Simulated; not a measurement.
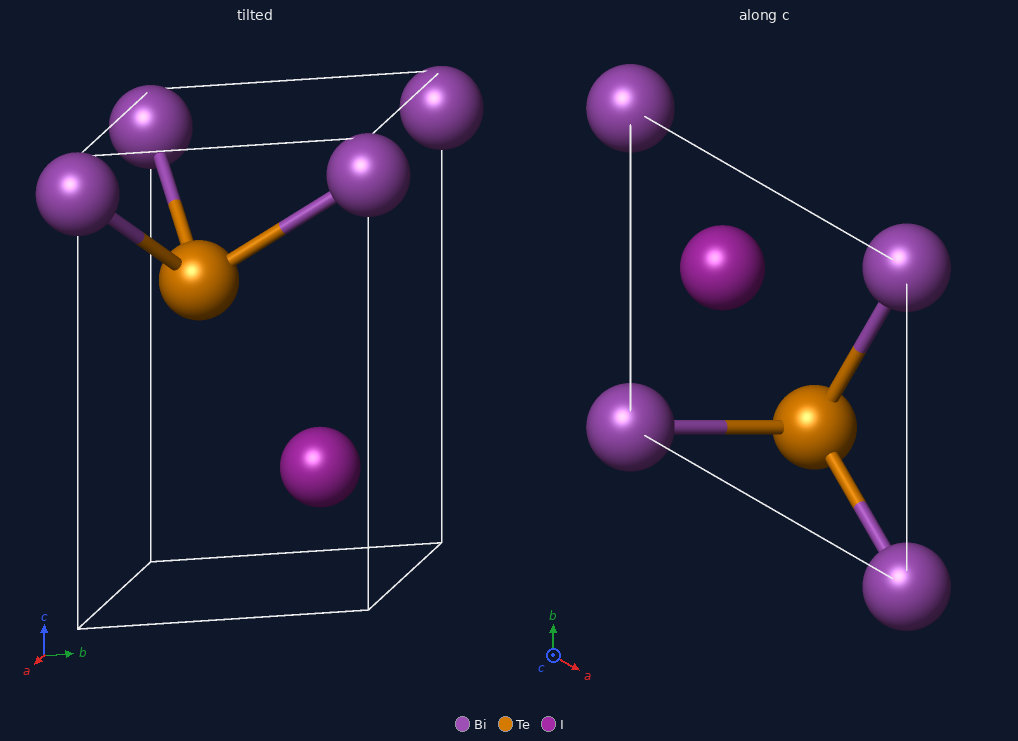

Shown here is a ball-and-stick view of the crystal, taken slightly off an axis and along the c axis. Thin lines show the conventional unit cell, with boundary atoms drawn in all their periodic places.

Cell: a = 4.36 Å, b = 4.36 Å, c = 6.99 Å, α = 90.00°, β = 90.00°, γ = 120.00°.

Question: Find the formula by counting the atoms in the cell.

Answer: BiTeI. The cell holds 1 Bi, 1 Te, 1 I, counting shared atoms by their share.

Question: Identify the space group.

Answer: P3m1 (No. 156), with Bi on 1a, Te on 1c and I on 1b.

Question: What is Te bonded to?

Answer: Each Te has three Bi in a trigonal pyramidal arrangement at about 3.0 Å.

Question: How do the bonded atoms link up through the crystal?

Answer: The contacts within bonding distance build BiTeI layers parallel to (001).

Its origin is a structure listed in the Materials Project. Earlier steps of the study may have refined or changed the cell and positions. An electronic-structure calculation with the program was run on it.

Timing: the run behind this (3 atoms in its input) took 3.9 min on one NVIDIA H100 GPU, with 4 threads of AMD EPYC 7R13 (Zen 3). The host was shared, so the time is rough. The program was a development build.
